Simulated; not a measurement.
## Geometry relaxation, with input and output: Ga3As3H7 (part 3 of 3)

Ga3As3H7 (26 atoms in the cell); DFT PBE, scalar-relativistic, plane waves, PAW, no spin polarisation; cutoff 420 eV, 1×1×10 k-mesh, Gaussian smearing of 0.05 eV. The structure derives from an entry of the Crystallography Open Database. It belongs to a series of runs on one base structure; here: wire along [0 0 1], 12 atoms a period, capped with H.

### Trajectory as extended XYZ, continued
```
26
Lattice="18.0000 0.0000 0.0000 0.0000 18.3000 0.0000 0.0000 0.0000 5.7407" Properties=species:S:1:pos:R:3:forces:R:3 step=2 energy=-52056.66338 pressure_GPa=-0.08
Ga    9.7252    9.8753   -0.0530   -0.1216  -0.1217   0.1891
As   11.0618   11.2119    4.1452    0.1295   0.1291   0.0447
Ga    9.8108    6.9480    2.9741    0.0783   0.1930  -0.0412
Ga    9.6956   12.8820    2.8916    0.0050   0.3133  -0.0799
As    5.5495    8.4051    1.4501   -0.1991  -0.0470  -0.1361
As   11.0601    8.5165    1.5340    0.1567  -0.0911  -0.0611
Ga    6.7979    9.9608    2.9740    0.1933   0.0784  -0.0412
Ga   12.7319    9.8456    2.8917    0.3125   0.0049  -0.0798
As    8.2550    5.6997    1.4501   -0.0469  -0.1995  -0.1356
As    8.3665   11.2101    1.5340   -0.0912   0.1567  -0.0613
Ga    6.7814    6.9316   -0.1757    0.1274   0.1274  -0.0257
As    8.2759    8.4259    4.2503   -0.1735  -0.1735   0.2673
H    11.9226   12.0726    5.0652   -0.0834  -0.0834   0.0517
H    10.6684    5.9845    3.8633   -0.0739  -0.0210  -0.0253
H    10.6525   13.6382    1.8887   -0.0992  -0.1301   0.1004
H     8.6897   13.6573    3.8280    0.0841  -0.1663  -0.0654
H     4.5467    9.1887    0.6063    0.0834  -0.0479   0.0875
H     4.5198    7.5833    2.2299    0.1267   0.0565  -0.1083
H    11.9113    7.6278    0.6311   -0.0617  -0.0150   0.0394
H     5.8346   10.8184    3.8634   -0.0211  -0.0738  -0.0251
H    13.4884   10.8023    1.8887   -0.1297  -0.0990   0.1001
H    13.5075    8.8397    3.8279   -0.1661   0.0839  -0.0652
H     9.0386    4.6968    0.6063   -0.0480   0.0837   0.0874
H     7.4334    4.6698    2.2299    0.0565   0.1270  -0.1083
H     7.4778   12.0612    0.6311   -0.0150  -0.0617   0.0394
H     5.8507    6.0006    4.7153   -0.0229  -0.0229   0.0525
26
Lattice="18.0000 0.0000 0.0000 0.0000 18.3000 0.0000 0.0000 0.0000 5.7441" Properties=species:S:1:pos:R:3:forces:R:3 step=3 energy=-52056.72418 pressure_GPa=-0.01
Ga    9.7184    9.8685   -0.0189   -0.0685  -0.0687   0.0040
As   11.0657   11.2157    4.1791    0.0053   0.0053  -0.0362
Ga    9.8118    6.9764    2.9651   -0.0176   0.0655   0.0297
Ga    9.7024   12.8945    2.9047    0.0157   0.1279   0.0145
As    5.5712    8.4180    1.4116   -0.0131   0.0196  -0.0113
As   11.0866    8.5130    1.5378    0.0668   0.0099  -0.0014
Ga    6.8263    9.9619    2.9650    0.0658  -0.0177   0.0297
Ga   12.7444    9.8523    2.9048    0.1278   0.0154   0.0144
As    8.2679    5.7215    1.4116    0.0195  -0.0130  -0.0112
As    8.3631   11.2366    1.5378    0.0097   0.0670  -0.0014
Ga    6.7914    6.9416   -0.1910   -0.0447  -0.0449  -0.0418
As    8.2712    8.4213    4.2790   -0.0047  -0.0045  -0.0289
H    11.8978   12.0477    5.1454   -0.0232  -0.0232   0.0194
H    10.6256    5.9741    3.8514   -0.0266  -0.0235  -0.0182
H    10.6578   13.6218    1.8943   -0.0543  -0.0321   0.0698
H     8.6808   13.6101    3.8582    0.0566  -0.0461  -0.0496
H     4.5682    9.2031    0.5849    0.0138   0.0209  -0.0037
H     4.5519    7.5845    2.1713    0.0108  -0.0211   0.0042
H    11.9138    7.6012    0.6409   -0.0389  -0.0055   0.0002
H     5.8243   10.7756    3.8516   -0.0236  -0.0265  -0.0181
H    13.4720   10.8075    1.8945   -0.0320  -0.0542   0.0697
H    13.4603    8.8306    3.8581   -0.0461   0.0565  -0.0495
H     9.0530    4.7184    0.5849    0.0208   0.0139  -0.0037
H     7.4345    4.7021    2.1714   -0.0211   0.0108   0.0041
H     7.4513   12.0638    0.6408   -0.0055  -0.0389   0.0002
H     5.8420    5.9919    4.7439    0.0071   0.0071   0.0156
26
Lattice="18.0000 0.0000 0.0000 0.0000 18.3000 0.0000 0.0000 0.0000 5.7830" Properties=species:S:1:pos:R:3:forces:R:3 step=4 energy=-52056.70444 pressure_GPa=-0.01 accepted=F
Ga    9.6589    9.8088   -0.0090    0.0415   0.0426   0.1229
As   11.0322   11.1820    4.2581    0.0312   0.0309  -0.0871
Ga    9.8302    7.0143    2.9690    0.0357  -0.0564  -0.2056
Ga    9.7409   12.9188    3.0080   -0.0275   0.0261  -0.1278
As    5.6091    8.4543    1.3594    0.0600  -0.1004  -0.0526
As   11.1312    8.5589    1.5661   -0.1479  -0.0743  -0.0586
Ga    6.8644    9.9803    2.9689   -0.0569   0.0364  -0.2064
Ga   12.7688    9.8906    3.0080    0.0263  -0.0266  -0.1270
As    8.3038    5.7594    1.3595   -0.1001   0.0596  -0.0529
As    8.4091   11.2813    1.5660   -0.0738  -0.1483  -0.0583
Ga    6.7560    6.9062   -0.2455    0.0561   0.0574   0.0421
As    8.2452    8.3953    4.2557   -0.0344  -0.0351   0.2819
H    11.8331   11.9829    5.2727    0.0187   0.0185   0.0222
H    10.5816    5.9005    3.7717    0.0037   0.0435   0.0709
H    10.6564   13.6852    2.0011    0.0379  -0.0085   0.0568
H     8.6848   13.5692    3.9505   -0.0511   0.0372   0.0404
H     4.5821    9.2289    0.5504    0.0213   0.0156   0.0124
H     4.6155    7.6001    2.1288   -0.0349  -0.0008   0.0258
H    11.8741    7.6006    0.6445    0.0650   0.0091   0.0402
H     5.7507   10.7318    3.7716    0.0436   0.0036   0.0712
H    13.5356   10.8061    2.0014   -0.0088   0.0374   0.0566
H    13.4194    8.8345    3.9505    0.0371  -0.0513   0.0402
H     9.0785    4.7327    0.5502    0.0157   0.0211   0.0124
H     7.4499    4.7654    2.1286   -0.0006  -0.0347   0.0259
H     7.4508   12.0241    0.6443    0.0092   0.0649   0.0402
H     5.7912    5.9414    4.7651    0.0331   0.0327   0.0147
26
Lattice="18.0000 0.0000 0.0000 0.0000 18.3000 0.0000 0.0000 0.0000 5.7571" Properties=species:S:1:pos:R:3:forces:R:3 step=5 energy=-52056.73964 pressure_GPa=0.00
Ga    9.6936    9.8437   -0.0144    0.0081   0.0081  -0.0265
As   11.0513   11.2012    4.1951   -0.0190  -0.0190   0.0099
Ga    9.8119    6.9968    2.9591   -0.0214   0.0108  -0.0088
Ga    9.7145   12.9166    2.9383   -0.0025  -0.0065   0.0000
As    5.5895    8.4235    1.3881    0.0103  -0.0002   0.0004
As   11.1053    8.5294    1.5451    0.0179   0.0163   0.0123
Ga    6.8467    9.9621    2.9590    0.0108  -0.0214  -0.0089
Ga   12.7665    9.8643    2.9384   -0.0065  -0.0025   0.0001
As    8.2732    5.7398    1.3882   -0.0002   0.0102   0.0004
As    8.3795   11.2554    1.5451    0.0164   0.0180   0.0123
Ga    6.7733    6.9236   -0.2158   -0.0111  -0.0110  -0.0207
As    8.2574    8.4075    4.2775    0.0131   0.0130   0.0098
H    11.8642   12.0140    5.1931    0.0010   0.0010   0.0103
H    10.5862    5.9513    3.8285    0.0115  -0.0173   0.0042
H    10.6709   13.6584    1.9527    0.0024   0.0044   0.0003
H     8.6791   13.6018    3.8869   -0.0060  -0.0033   0.0059
H     4.5853    9.2177    0.5720   -0.0016   0.0058   0.0013
H     4.5801    7.5813    2.1523   -0.0090   0.0079   0.0033
H    11.8999    7.5950    0.6445   -0.0009  -0.0133  -0.0106
H     5.8015   10.7363    3.8287   -0.0173   0.0115   0.0043
H    13.5086   10.8204    1.9528    0.0044   0.0023   0.0003
H    13.4520    8.8288    3.8868   -0.0033  -0.0060   0.0058
H     9.0675    4.7356    0.5719    0.0058  -0.0015   0.0013
H     7.4312    4.7302    2.1522    0.0079  -0.0089   0.0033
H     7.4451   12.0499    0.6444   -0.0133  -0.0008  -0.0107
H     5.8191    5.9691    4.7477    0.0024   0.0024   0.0008
26
Lattice="18.0000 0.0000 0.0000 0.0000 18.3000 0.0000 0.0000 0.0000 5.7601" Properties=species:S:1:pos:R:3:forces:R:3 step=6 energy=-52056.74055 pressure_GPa=-0.00
Ga    9.6913    9.8413   -0.0135    0.0052   0.0052   0.0063
As   11.0471   11.1969    4.2029    0.0022   0.0022  -0.0055
Ga    9.8128    6.9996    2.9564   -0.0055  -0.0019  -0.0086
Ga    9.7130   12.9173    2.9493   -0.0048  -0.0038  -0.0007
As    5.5938    8.4273    1.3806   -0.0024  -0.0085   0.0053
As   11.1109    8.5319    1.5458   -0.0058   0.0033  -0.0028
Ga    6.8496    9.9630    2.9562   -0.0019  -0.0055  -0.0086
Ga   12.7672    9.8627    2.9494   -0.0038  -0.0048  -0.0007
As    8.2770    5.7441    1.3806   -0.0085  -0.0024   0.0053
As    8.3821   11.2610    1.5458    0.0033  -0.0058  -0.0028
Ga    6.7713    6.9217   -0.2253   -0.0037  -0.0036  -0.0049
As    8.2585    8.4086    4.2771   -0.0002  -0.0002   0.0109
H    11.8559   12.0056    5.2086    0.0003   0.0003  -0.0049
H    10.5866    5.9447    3.8175   -0.0009   0.0004   0.0023
H    10.6703   13.6654    1.9696    0.0017   0.0062   0.0028
H     8.6719   13.5917    3.8997   -0.0027   0.0004   0.0028
H     4.5896    9.2262    0.5685    0.0071   0.0062  -0.0022
H     4.5795    7.5935    2.1482   -0.0013   0.0028  -0.0006
H    11.8962    7.5902    0.6431    0.0016   0.0030   0.0009
H     5.7949   10.7367    3.8176    0.0004  -0.0009   0.0023
H    13.5157   10.8198    1.9698    0.0063   0.0017   0.0028
H    13.4418    8.8215    3.8996    0.0004  -0.0027   0.0028
H     9.0759    4.7400    0.5684    0.0062   0.0071  -0.0022
H     7.4434    4.7297    2.1482    0.0028  -0.0013  -0.0006
H     7.4404   12.0463    0.6431    0.0030   0.0016   0.0009
H     5.8171    5.9671    4.7424    0.0008   0.0008  -0.0003
26
Lattice="18.0000 0.0000 0.0000 0.0000 18.3000 0.0000 0.0000 0.0000 5.7609" Properties=species:S:1:pos:R:3:forces:R:3 step=7 energy=-52056.74094 pressure_GPa=-0.00
Ga    9.6922    9.8423   -0.0136    0.0032   0.0032   0.0105
As   11.0466   11.1964    4.2027    0.0059   0.0060  -0.0079
Ga    9.8104    7.0008    2.9542    0.0007  -0.0048   0.0019
Ga    9.7099   12.9181    2.9533   -0.0023  -0.0023   0.0017
As    5.5949    8.4263    1.3782   -0.0007  -0.0056   0.0010
As   11.1113    8.5335    1.5461   -0.0035  -0.0029  -0.0059
Ga    6.8508    9.9606    2.9541   -0.0048   0.0007   0.0019
Ga   12.7680    9.8595    2.9534   -0.0023  -0.0024   0.0017
As    8.2760    5.7452    1.3782   -0.0056  -0.0007   0.0010
As    8.3837   11.2615    1.5461   -0.0029  -0.0035  -0.0059
Ga    6.7693    6.9197   -0.2295   -0.0005  -0.0005   0.0037
As    8.2586    8.4087    4.2791   -0.0001  -0.0001   0.0004
H    11.8557   12.0053    5.2079    0.0004   0.0004  -0.0028
H    10.5826    5.9438    3.8151   -0.0013   0.0035  -0.0022
H    10.6680   13.6737    1.9799   -0.0021   0.0029   0.0012
H     8.6666   13.5862    3.9061   -0.0017  -0.0010   0.0008
H     4.5965    9.2320    0.5655    0.0043   0.0029  -0.0008
H     4.5762    7.5978    2.1455   -0.0032   0.0031  -0.0026
H    11.8957    7.5916    0.6426    0.0008   0.0035   0.0035
H     5.7940   10.7328    3.8152    0.0036  -0.0013  -0.0022
H    13.5241   10.8173    1.9801    0.0029  -0.0021   0.0012
H    13.4362    8.8160    3.9060   -0.0010  -0.0017   0.0008
H     9.0816    4.7468    0.5655    0.0029   0.0043  -0.0008
H     7.4475    4.7264    2.1454    0.0030  -0.0032  -0.0026
H     7.4419   12.0459    0.6425    0.0035   0.0008   0.0035
H     5.8153    5.9654    4.7386    0.0009   0.0009  -0.0009
26
Lattice="18.0000 0.0000 0.0000 0.0000 18.3000 0.0000 0.0000 0.0000 5.7624" Properties=species:S:1:pos:R:3:forces:R:3 step=8 energy=-52056.74144 pressure_GPa=-0.00
Ga    9.6957    9.8457   -0.0119   -0.0010  -0.0009   0.0020
As   11.0469   11.1966    4.2015    0.0064   0.0064  -0.0020
Ga    9.8072    7.0012    2.9526    0.0053  -0.0032   0.0088
Ga    9.6995   12.9181    2.9625    0.0022   0.0021  -0.0024
As    5.5962    8.4275    1.3734   -0.0019   0.0002   0.0014
As   11.1115    8.5336    1.5465    0.0006  -0.0044  -0.0007
Ga    6.8513    9.9575    2.9525   -0.0032   0.0053   0.0089
Ga   12.7681    9.8489    2.9627    0.0021   0.0021  -0.0024
As    8.2770    5.7465    1.3734    0.0002  -0.0018   0.0014
As    8.3838   11.2617    1.5465   -0.0044   0.0006  -0.0008
Ga    6.7687    6.9192   -0.2344    0.0023   0.0023   0.0071
As    8.2608    8.4109    4.2825   -0.0007  -0.0007  -0.0088
H    11.8573   12.0068    5.2044    0.0019   0.0019   0.0009
H    10.5798    5.9416    3.8106   -0.0029   0.0061  -0.0035
H    10.6537   13.6902    1.9978   -0.0053  -0.0018   0.0015
H     8.6507   13.5725    3.9196    0.0025  -0.0051   0.0004
H     4.6116    9.2476    0.5579    0.0035  -0.0037  -0.0011
H     4.5646    7.6106    2.1360   -0.0034   0.0009  -0.0060
H    11.8977    7.5925    0.6437   -0.0022   0.0027   0.0020
H     5.7919   10.7302    3.8107    0.0061  -0.0029  -0.0035
H    13.5407   10.8028    1.9980   -0.0017  -0.0054   0.0015
H    13.4225    8.7998    3.9195   -0.0052   0.0025   0.0005
H     9.0970    4.7620    0.5579   -0.0037   0.0035  -0.0011
H     7.4601    4.7148    2.1359    0.0009  -0.0034  -0.0060
H     7.4429   12.0480    0.6437    0.0027  -0.0022   0.0020
H     5.8164    5.9667    4.7318   -0.0011  -0.0010   0.0000
26
Lattice="18.0000 0.0000 0.0000 0.0000 18.3000 0.0000 0.0000 0.0000 5.7647" Properties=species:S:1:pos:R:3:forces:R:3 step=9 energy=-52056.74166 pressure_GPa=-0.00
Ga    9.6991    9.8490   -0.0113   -0.0037  -0.0037  -0.0010
As   11.0503   11.1999    4.2041    0.0009   0.0009  -0.0110
Ga    9.8048    7.0016    2.9530    0.0065  -0.0012   0.0126
Ga    9.6925   12.9168    2.9700    0.0011   0.0081   0.0060
As    5.5970    8.4289    1.3701   -0.0086   0.0033  -0.0057
As   11.1105    8.5339    1.5478    0.0006  -0.0039  -0.0013
Ga    6.8516    9.9554    2.9529   -0.0012   0.0065   0.0126
Ga   12.7667    9.8416    2.9701    0.0081   0.0010   0.0060
As    8.2782    5.7473    1.3701    0.0033  -0.0085  -0.0057
As    8.3843   11.2607    1.5477   -0.0038   0.0006  -0.0013
Ga    6.7691    6.9198   -0.2367    0.0043   0.0043   0.0134
As    8.2627    8.4129    4.2857   -0.0005  -0.0006  -0.0125
H    11.8623   12.0116    5.2045    0.0002   0.0002   0.0017
H    10.5783    5.9426    3.8108   -0.0017   0.0032  -0.0044
H    10.6390   13.7056    2.0110   -0.0071  -0.0065   0.0024
H     8.6410   13.5535    3.9365    0.0015  -0.0006  -0.0050
H     4.6274    9.2585    0.5463    0.0040  -0.0033   0.0024
H     4.5504    7.6206    2.1215    0.0010   0.0018  -0.0044
H    11.8966    7.5938    0.6442    0.0009   0.0008   0.0027
H     5.7929   10.7289    3.8109    0.0032  -0.0017  -0.0044
H    13.5563   10.7877    2.0113   -0.0066  -0.0072   0.0025
H    13.4034    8.7898    3.9365   -0.0006   0.0015  -0.0050
H     9.1077    4.7777    0.5462   -0.0033   0.0040   0.0023
H     7.4698    4.7007    2.1215    0.0017   0.0010  -0.0043
H     7.4443   12.0469    0.6441    0.0009   0.0009   0.0028
H     5.8171    5.9676    4.7310   -0.0008  -0.0008  -0.0014
26
Lattice="18.0000 0.0000 0.0000 0.0000 18.3000 0.0000 0.0000 0.0000 5.7647" Properties=species:S:1:pos:R:3:forces:R:3 step=10 energy=-52056.74240 pressure_GPa=-0.00
Ga    9.6991    9.8490   -0.0113   -0.0037  -0.0037  -0.0010
As   11.0503   11.1999    4.2041    0.0009   0.0009  -0.0110
Ga    9.8048    7.0016    2.9530    0.0065  -0.0012   0.0126
Ga    9.6925   12.9168    2.9700    0.0011   0.0081   0.0060
As    5.5970    8.4289    1.3701   -0.0087   0.0034  -0.0057
As   11.1105    8.5339    1.5478    0.0006  -0.0039  -0.0013
Ga    6.8516    9.9554    2.9529   -0.0012   0.0065   0.0126
Ga   12.7667    9.8416    2.9701    0.0081   0.0010   0.0060
As    8.2782    5.7473    1.3701    0.0033  -0.0086  -0.0057
As    8.3843   11.2607    1.5477   -0.0039   0.0006  -0.0013
Ga    6.7691    6.9198   -0.2367    0.0042   0.0042   0.0134
As    8.2627    8.4129    4.2857   -0.0005  -0.0006  -0.0125
H    11.8623   12.0116    5.2045    0.0001   0.0002   0.0017
H    10.5783    5.9426    3.8108   -0.0017   0.0032  -0.0044
H    10.6390   13.7056    2.0110   -0.0072  -0.0065   0.0025
H     8.6410   13.5535    3.9365    0.0015  -0.0006  -0.0050
H     4.6274    9.2585    0.5463    0.0041  -0.0033   0.0024
H     4.5504    7.6206    2.1215    0.0010   0.0018  -0.0044
H    11.8966    7.5938    0.6442    0.0009   0.0009   0.0028
H     5.7929   10.7289    3.8109    0.0032  -0.0017  -0.0044
H    13.5563   10.7877    2.0113   -0.0066  -0.0072   0.0025
H    13.4034    8.7898    3.9365   -0.0006   0.0015  -0.0051
H     9.1077    4.7777    0.5462   -0.0033   0.0040   0.0024
H     7.4698    4.7007    2.1215    0.0017   0.0010  -0.0044
H     7.4443   12.0469    0.6441    0.0009   0.0009   0.0028
H     5.8171    5.9676    4.7310   -0.0008  -0.0008  -0.0014
```

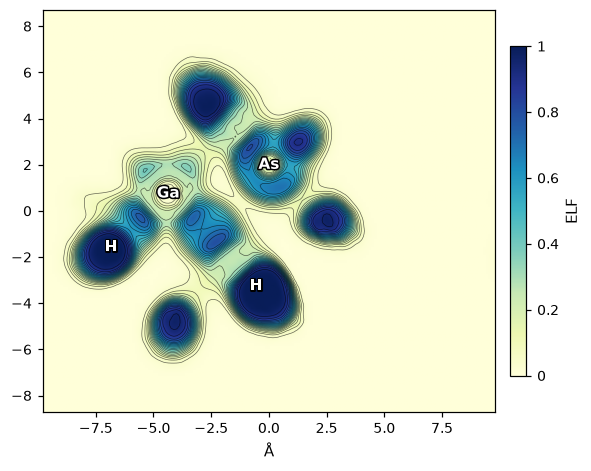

Figure 1. Electron localisation function on the (101̄) plane of the calculation cell, a cut from vacuum to vacuum. The section cuts through As, Ga and H sites. The strong features right at Ga lie inside the PAW spheres (semicore, d or f shells) and say nothing about bonding. The plotted fields are those of the smooth pseudo-waves, so they aren't physical inside the PAW spheres.

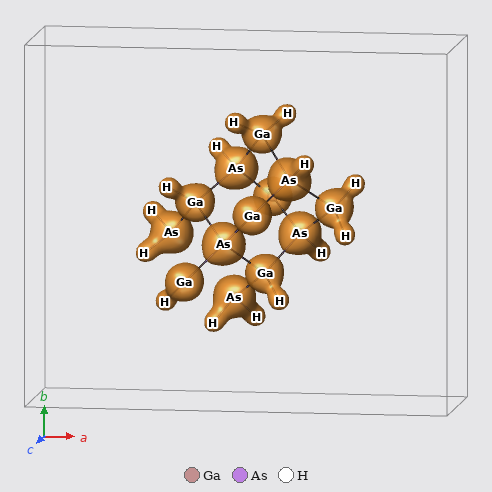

Figure 2. Isosurface of the valence electron density at 0.6 e/Å³ (orange), seen from the side, at a tilt. Sticks mark near contacts. At this value the density breaks into separate islands; it holds about 75 % of the electrons treated as valence (semicore included). It is pinched off along the Ga–As (2.45 Å) and Ga–As (2.50 Å) contacts. On the grid the lowest density along these lines, outside the cores, is 1 e/Å³ (As–H, 1.52 Å), 0.8 e/Å³ (Ga–H, 1.56 Å), 0.49 e/Å³ (Ga–As, 2.45 Å) and 0.45 e/Å³ (Ga–As, 2.50 Å).

### Key numbers

| quantity | value |
| --- | --- |
| outcome | converged |
| electrons treated | 182 |
| free energy | −52056.7424 eV |
| Fermi energy | −2.230 eV |
| gap on the k-point mesh | 3.34 eV |
| final volume | 1898.90 Å³ |
| largest force (length of the vector) at the end | 0.015 eV/Å |
| wall time | 4.4 min (CPU time 17 min) |
| peak memory | 4.7 GiB |

### Notes

Warnings of the run: the exchange-correlation potential is rough where the density is thin.

Hardware: 4 threads of Intel Xeon 6975P-C (Granite Rapids). The host was shared, and the program was a development build.
